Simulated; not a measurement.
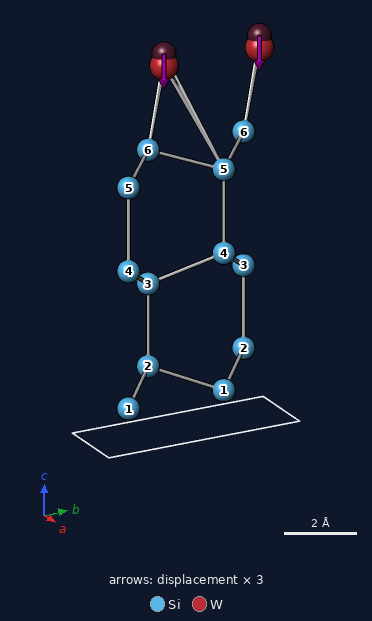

A constrained relaxation of a slab of composition Si6W (cut from the P6_3/mmc phase). The starting structure is drawn faded, the final one solid; purple arrows show the displacements, 3 times their true length.

The picture is a ball-and-stick view of the 1 × 2 repeat of the cell, outlined in the plane, without the vacuum, seen slightly off an axis.

Case: W over the place (0/6, 1/6) of the surface cell, its height relaxed. The slab is the (0 0 1) face of Si with W on it. 6 atoms are held fixed.

Theory: DFT PBEsol, scalar-relativistic, plane waves, PAW. Set-up: plane-wave cutoff 420 eV; k-point mesh 9 × 9 × 1; occupations gaussian; smearing width 0.05 eV; collinear spin; dipole correction; atoms relaxed in a fixed cell; force threshold 0.02 eV/Å; at most 25 steps.

### Which element moves most?

Tungsten: up to 0.34 Å, against 0.00 Å for silicon.

### Describe the change and its energy.

The atom that moves furthest is the W atom (0.34 Å along the normal (−c)). Si stays in place. The cell doesn't change. Near-neighbour distances that change, for instance: Si–W 2.735 → 2.405 Å, Si–W 3.733 → 3.433 Å. After 4 geometry steps the energy has fallen by 0.345 eV per cell of the calculation. Largest force component left free by the constraints: 1.6 eV/Å at the start, 0.00066 eV/Å at the end. Cost: 8 min on 1 thread of Arm Neoverse V2 (shared host), peak memory 0.99 GiB.

Limits of the set-up: the periodic images lie only 3.8 Å apart, so the values are limited by the cell's size.
